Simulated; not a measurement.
System: SnF₂, space group P2_12_12_1 (No. 19).

Structure:
```yaml
crystal:
  lattice:
    - [5.27949, 0.00000, 0.00000]
    - [0.00000, 5.29429, 0.00000]
    - [0.00000, 0.00000, 8.58316]
  atoms:
    - { symbol: Sn, position: [0.75377, 0.50420, 0.12498] }
    - { symbol: Sn, position: [0.74623, 0.49580, 0.62498] }
    - { symbol: Sn, position: [0.25377, 0.99580, 0.87502] }
    - { symbol: Sn, position: [0.24623, 0.00420, 0.37502] }
    - { symbol: F, position: [0.01311, 0.64257, 0.95690] }
    - { symbol: F, position: [0.48689, 0.35743, 0.45690] }
    - { symbol: F, position: [0.51311, 0.85743, 0.04310] }
    - { symbol: F, position: [0.98689, 0.14257, 0.54310] }
    - { symbol: F, position: [0.89364, 0.76192, 0.29327] }
    - { symbol: F, position: [0.60636, 0.23808, 0.79327] }
    - { symbol: F, position: [0.39364, 0.73808, 0.70673] }
    - { symbol: F, position: [0.10636, 0.26192, 0.20673] }
```

Computed with an electronic-structure code: optical phonons of an insulator on the approach to the zone centre along x, y and z with the field of polar modes, imaginary frequencies are negative; plane waves with PAW datasets. Level: PBE, no spin polarisation.

wave cutoff 420 eV; k mesh 6×4×4; occupations fixed; pressure 0 GPa.

What does the calculation give for the polar optical modes, transverse and longitudinal, for each direction of approach to the zone centre?

Along x the polar lines lie at 42.8, 90.9, 117.2, 145.5, 173.0, 184.1, 224.0, 306.1, 330.0, 375.6, 414.1, 465.7 cm⁻¹; along y the polar lines lie at 42.8, 90.7, 117.4, 145.9, 173.0, 183.7, 224.7, 306.1, 330.3, 375.6, 414.1, 465.5 cm⁻¹; along z the polar lines lie at 90.7, 90.9, 117.2, 117.4, 145.5, 145.9, 183.7, 184.1, 208.6, 330.0, 330.3, 414.1, 414.1, 425.9 cm⁻¹ (lines above 2 % of the strongest).

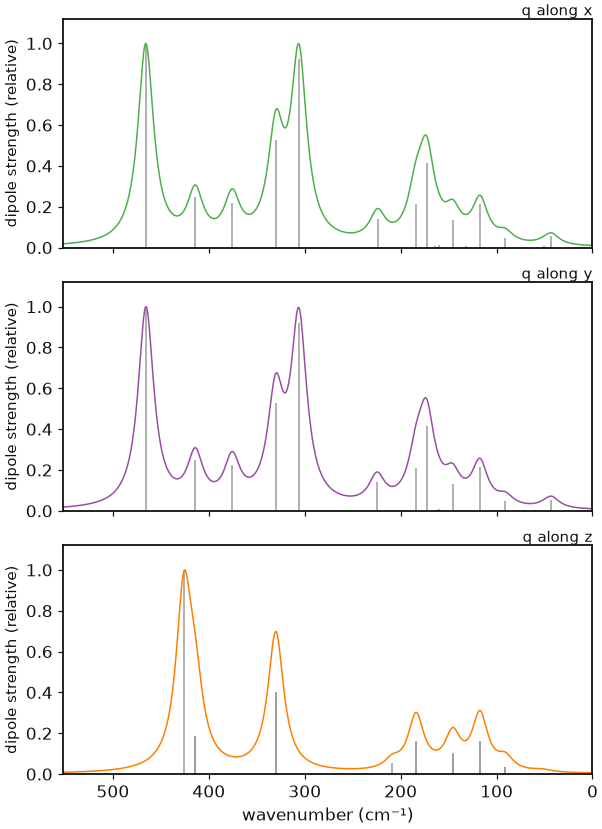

Lines are broadened by Lorentzians of 20 cm⁻¹ full width; each panel is scaled to its strongest line.

The PBE phonon run behind this took 24 min on one thread of Intel Xeon 6975P-C (Granite Rapids), with a peak memory of 2.3 GiB. The command was `dft run input.yaml --threads 1 --pin off --max-ram 2560MiB --backend cpu --events-out ev --progress --plain --runs-dir out`. The host was shared, and the program was a development build.
